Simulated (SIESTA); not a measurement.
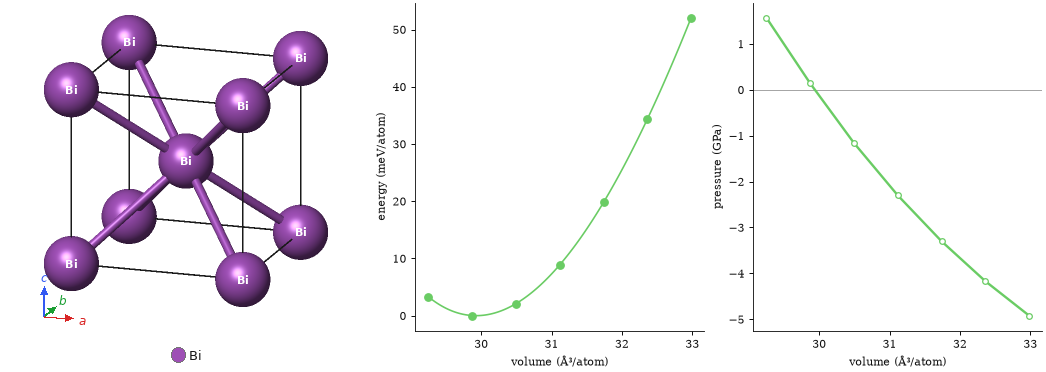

Figure. Energy and pressure against volume for Bi, space group Im-3m (No. 229). The conventional cell is drawn beside the plot.

A third-order Birch–Murnaghan fit gives V0 = 29.93 Å³/atom, B0 = 65.4 GPa and B′ = 5.2. The energy is 3.29 meV/atom at volume 29.25 Å³/atom and 52.07 meV/atom at 32.98 Å³/atom; the lowest computed point is at volume 29.87 Å³/atom (0.03 meV/atom), in a single well. The pressure falls from 1.57 GPa at volume 29.25 Å³/atom to −4.92 GPa at 32.98 Å³/atom, and changes sign near 29.94 Å³/atom.

How it was computed, with SIESTA 5.4.2: DFT in numerical atomic orbitals with pseudopotentials, no spin polarisation; energies at scaled volumes of the given cell, shape and fractions fixed, counted from the fit's minimum, third-order Birch-Murnaghan fit. Level: LDA.

```
         setting                                                                     value
          k mesh                                                                     9×9×9
     occupations                                                               Fermi–Dirac
  smearing width                                                                   0.05 eV
      potentials  PseudoDojo 0.4 standard, converted to PSML, two zetas on semicore shells
program settings                                             basis DZP, mesh cutoff 500 Ry
```

Cell as given: a = 3.432 Å, b = 3.432 Å, c = 3.432 Å, α = 109.47°, β = 109.47°, γ = 109.47°; 1 atom.

Caveats: mulliken charges mean little with such far-reaching orbitals; spin-orbit coupling left out, heavy elements.

The LDA equation of state behind this took 88 s of wall time on one thread of Arm Neoverse V1. The host was shared with other jobs, which can slow a run.
